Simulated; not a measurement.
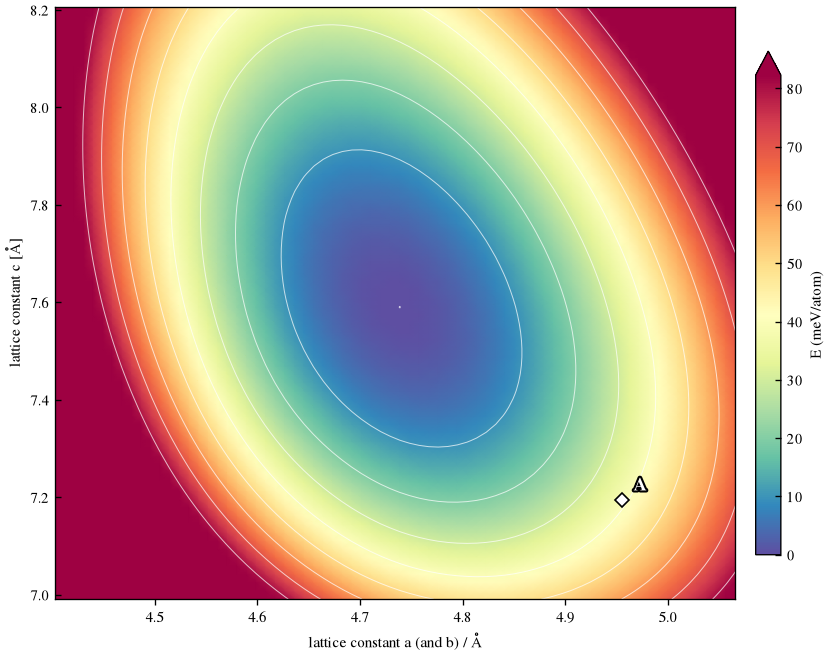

CaMg2Bi2 (P-3m1, No. 164; 5 atoms in the cell). The energy is mapped over the lattice constants a and c of the conventional cell. Coordinates scanned: (1) lattice constant a (and b); (2) lattice constant c. Nothing is relaxed (fractional coordinates fixed). The grid has 7 × 7 points. Points are written as (first, second). All energies are given in meV/atom relative to the lowest grid point. The band gap closes in part of the range. Theory: DFT PBEsol, scalar-relativistic, plane waves, PAW. Settings: cutoff 520 eV, k-mesh 9×9×6 in the order of the run's cell vectors, fermi-dirac smearing 0.2 eV, no spin polarisation.

The picture shows a smooth colour map with a few white contour lines, one colour for all values above the top of the scale, the point A. Between grid points the surface is interpolated.

Q: Which way does the force act at A, and how strong is it?

A: A, at (4.955 Å, 7.194 Å), is not a stationary point. The computed force is 220 meV/atom for each Å towards smaller values of lattice constant a (and b) and 70 meV/atom for each Å towards larger values of lattice constant c.

The run behind this (5 atoms in its input) took 16 min of wall time on one thread of Arm Neoverse V2. Launch command: `dft run input.yaml --threads 1 --pin off --max-ram 2048MiB --backend cpu --events-out ev --progress --plain --runs-dir out`. The host was shared, so the time is rough. The program was a development build.
